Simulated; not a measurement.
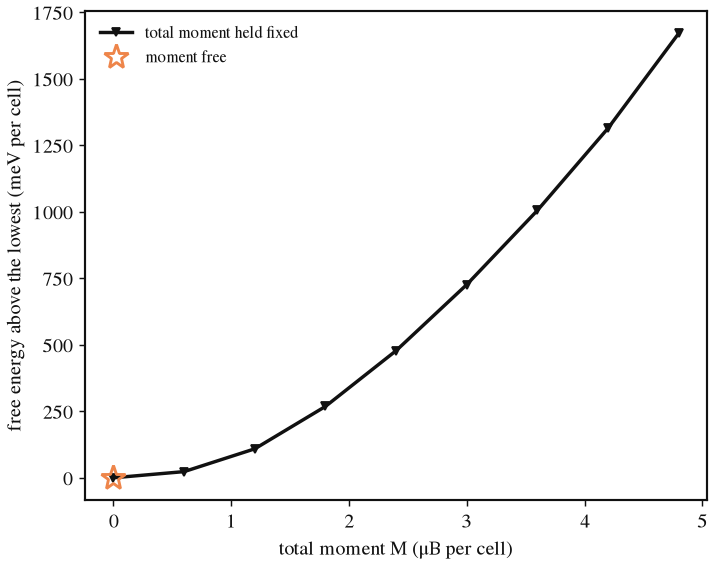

Fixed-spin-moment scan.
LuNi₂ (Fd-3m, 6 atoms in the cell); the program, DFT, r2SCAN, PAW, plane waves, scalar-relativistic; cutoff 500 eV, 5×5×5 k-mesh, Fermi–Dirac smearing of 0.1 eV, collinear spins.

### What does the curve say about the magnetic state?

Among the held moments the energy is lowest at M = 0 μB. The best free run ends at M = 0.0 μB, at or below every held value. Antiparallel orders weren't tried, and these are the states found from these starts; lower ones may exist.

Timing: 11 timed runs behind this (inputs of 6 atoms) took 7 to 33 s of wall time each (median 18 s), on 2 threads (processor not recorded). The program was a development build.
